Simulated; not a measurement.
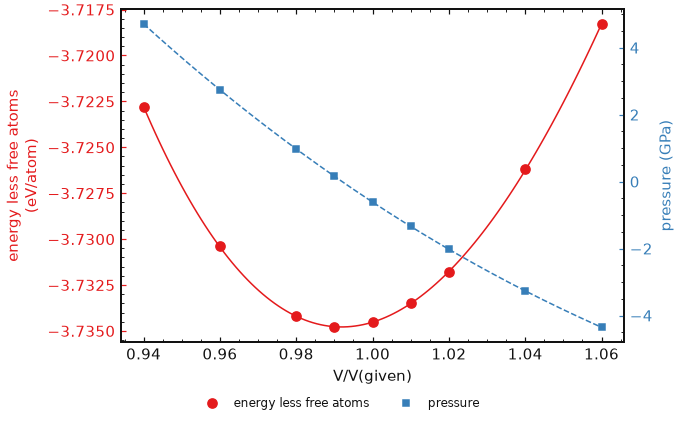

**Figure.** Energy less free atoms and pressure against V/V(given) for Al, space group Fm-3m (No. 225).

V(given) is 16.58 Å³/atom.

A third-order Birch–Murnaghan fit gives V0 = 16.45 Å³/atom, B0 = 77.2 GPa and B′ = 4.6. The energy less free atoms is −3.7228 eV/atom at V/V(given) 0.94 and −3.7183 eV/atom at 1.06; the lowest computed point is at V/V(given) 0.99 (−3.7348 eV/atom), in a single well. The pressure falls from 4.710 GPa at V/V(given) 0.94 to −4.352 GPa at 1.06, and changes sign near 0.99.

Method: periodic Kohn-Sham DFT of a crystal at fixed atoms, scaled to the stated factor times the given cell; pressure positive in compression, energy less spherical unpolarised free atoms. Level: PBE.

method all-electron LAPW; relativity scalar; k mesh 14×14×14; occupations Fermi–Dirac; smearing width 0.05 eV; basis error target 1 (meV/atom); nucleus Gaussian.

Cell as given: a = 2.862 Å, b = 2.862 Å, c = 2.862 Å, α = 60.00°, β = 60.00°, γ = 60.00°; 1 atom.

Input of one of the runs behind the figure:
```
crystal:
  lattice:
    - [0.0, 2.02398, 2.02398]
    - [2.02398, 0.0, 2.02398]
    - [2.02398, 2.02398, 0.0]
  atoms:
    - { symbol: Al, position: [0.0, 0.0, 0.0] }
kpoints:
  mp_grid: { grid: [14, 14, 14] }
  band_path:
    path:
      - [0.0, 0.0, 0.0]
      - [0.5, 0.0, 0.5]
      - [0.625, 0.25, 0.625]
      - [0.375, 0.375, 0.75]
      - [0.0, 0.0, 0.0]
      - [0.5, 0.5, 0.5]
      - [0.5, 0.25, 0.75]
      - [0.5, 0.0, 0.5]
    npoints: 14
scf:
  occupations: { method: fermi_dirac, width: 0.05 }
hamiltonian:
  xc: pbe
  pseudopotentials: { kind: all_electron, lapw: { basis_error: 0.001 } }
output:
  forces: true
  stress: true
  eigenvalues: true
  fatbands: true
  populations: true
  dos: { projected: true, de: 0.2, e_range: [-14, 8] }
```

Run as:
```bash
dft run input.yaml --threads 1 --pin off --max-ram 3072MiB --backend cpu --events-out ev --progress --plain --runs-dir out
```

Time and hardware: 9 timed runs behind this took 2.3 to 3.3 s of wall time each (median 2.4 s), on one thread of Intel Xeon Platinum 8488C (Sapphire Rapids). The hosts were shared, so the times are rough. The program was a development build.
